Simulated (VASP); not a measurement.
**A series of single points on Te**

System: Te (R-3m, 1 atom in the cell).
Method: Kohn-Sham DFT of a periodic cell, PBE, VASP PAW PBE potentials, recommended, no spin polarisation (VASP 6.6.1).

The 7 runs differ only in the geometry, by an even scaling of the cell at fixed fractional positions. The structure derives from a Materials Project entry.

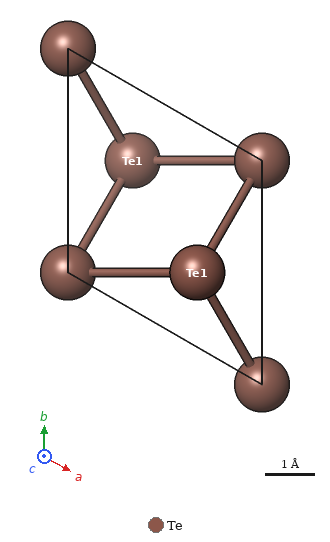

Figure 1. The structure of run 4 (ball-and-stick view of the cell 3 times as large as that of the calculation, set on its symmetry axes, along the c axis; atoms are numbered from 1 in the order of the input).

## INCAR of run 4
```
SYSTEM = Te
PREC     = Accurate       ! precision mode
ENCUT    = 520            ! plane-wave cutoff, eV
EDIFF    = 1E-7           ! SCF threshold, eV
ISMEAR   = -1             ! smearing method
SIGMA    = 0.05           ! smearing width, eV
LREAL    = .False.        ! projectors in reciprocal space
LASPH    = .True.         ! aspherical terms in the spheres
NELM     = 100            ! most SCF steps
ALGO     = Normal         ! electronic algorithm
ISIF     = 2              ! what is computed and relaxed
LWAVE    = .False.        ! write WAVECAR
LCHARG   = .False.        ! write CHGCAR
GGA      = PE             ! functional
NBANDS   = 9              ! bands
```

## KPOINTS of run 4
```
Automatic mesh
0
Gamma
  9 9 9
  0 0 0
```

## POSCAR of run 4
```
Te
1.0
    2.3059043427      1.3313144930      1.6909537039
   -2.3059043427      1.3313144930      1.6909537039
    0.0000000000     -2.6626289860      1.6909537039
Te
1
Direct
    0.5000000000      0.5000000000      0.5000000000
```

Command:
```bash
cat potpaw_PBE.64/Te/POTCAR > POTCAR
mpirun -np 1 vasp_std > vasp.out
```

Lattice vectors (Å) and fractional positions of run 4:
```
   2.305904    1.331314    1.690954
  -2.305904    1.331314    1.690954
   0.000000   -2.662629    1.690954
Te  0.500000  0.500000  0.500000
```

Run 3 has the same physical settings and fractional positions; its lattice vectors (Å) are:
```
   2.290428    1.322379    1.679605
  -2.290428    1.322379    1.679605
   0.000000   -2.644758    1.679605
```

## Results, with one run withheld

| run | volume per atom (Å³) | free energy per atom, from the lowest run given (meV) | pressure (GPa) |
| --- | --- | --- | --- |
| 1 | 29.277 | 65.33 | 6.93 |
| 2 | 29.900 | 41.56 | 5.33 |
| 3 | 30.523 | ? | ? |
| 4 | 31.146 | 11.17 | 2.58 |
| 5 | 31.769 | 3.43 | 1.41 |
| 6 | 32.392 | 0.00 | 0.37 |
| 7 | 33.015 | 0.44 | −0.58 |

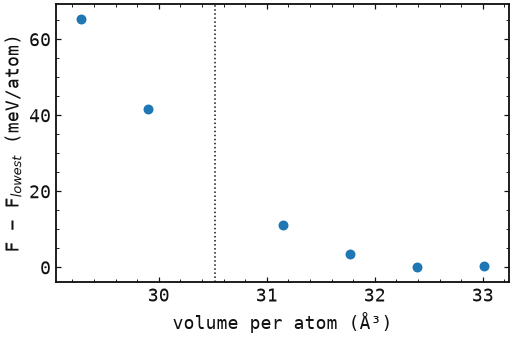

Figure 2. Free energy per atom of the runs given; the dotted line marks run 3.

What should run 3 give?

A cubic polynomial in V^(−2/3) (the Birch–Murnaghan form), fitted to the 6 runs given, misses them by under 0.01 meV per atom. With x = V^(−2/3) − 0.10089 Å⁻², it reads F = 10.239 + 7149.1 x + 1.2244e+06 x² + 2.8816e+06 x³ (meV per atom). At run 3 it gives 23.70 meV per atom, and the run itself gives 23.70. The slope of the fit gives a pressure −dF/dV of 3.88 GPa there, and the run prints 3.88 GPa. The fit has its minimum at 32.626 Å³ per atom, where V d²F/dV² gives 50.2 GPa. Cell shape and fractional positions are held, so this is the stiffness under even scaling; the relaxed bulk modulus wasn't computed.

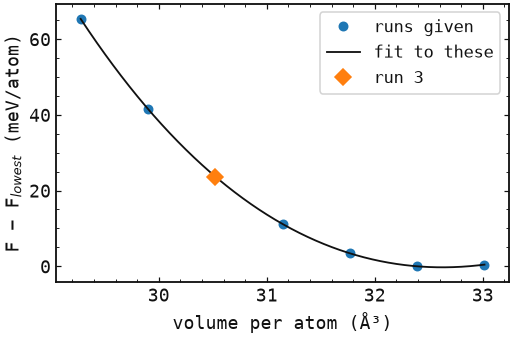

Figure 3. The fit and the withheld run.

## OSZICAR and lines of OUTCAR (run 3)
```
N       E                     dE             d eps       ncg     rms          rms(c)
DAV:   1     0.173727500482E+02    0.17373E+02   -0.25487E+03  1530   0.533E+02
DAV:   2    -0.250206186188E+01   -0.19875E+02   -0.19003E+02  1946   0.729E+01
DAV:   3    -0.306705764587E+01   -0.56500E+00   -0.55985E+00  1958   0.152E+01
DAV:   4    -0.307120626332E+01   -0.41486E-02   -0.41484E-02  2094   0.142E+00
DAV:   5    -0.307124727431E+01   -0.41011E-04   -0.41011E-04  2019   0.113E-01    0.839E+00
DAV:   6    -0.307390723740E+01   -0.26600E-02   -0.61509E-04  1964   0.182E-01    0.512E+00
DAV:   7    -0.307580729959E+01   -0.19001E-02   -0.14736E-03  1668   0.280E-01    0.684E-02
DAV:   8    -0.307584716013E+01   -0.39861E-04   -0.34788E-05  2024   0.382E-02    0.346E-02
DAV:   9    -0.307585844513E+01   -0.11285E-04   -0.16160E-05  1683   0.245E-02    0.789E-03
DAV:  10    -0.307585864413E+01   -0.19900E-06   -0.22666E-07  2135   0.309E-03    0.216E-03
DAV:  11    -0.307585887857E+01   -0.23445E-06   -0.46036E-07  1662   0.366E-03    0.162E-03
DAV:  12    -0.307585895061E+01   -0.72039E-07   -0.51810E-09  1080   0.468E-04
   1 F= -.30758590E+01 E0= -.30731276E+01  d E =-.546274E-02
[... from OUTCAR:]
  free energy    TOTEN  =        -3.07585895 eV
  energy without entropy =       -3.07039621  energy(sigma->0) =       -3.07312758
 E-fermi :   7.3766     XC(G=0):  -9.5917     alpha+bet :-11.7438
  free  energy   TOTEN  =        -3.0758589506 eV
  energy  without entropy=       -3.0703962091  energy(sigma->0) =       -3.07312758
```

Wall times: PBE equation of state (6 runs), 19 to 23 s each; PBE single point, 26 s. They ran on one MPI rank of AMD EPYC 7R43 (Zen 3). This isn't a like-for-like benchmark. The hosts were shared with other jobs, which can slow a run.
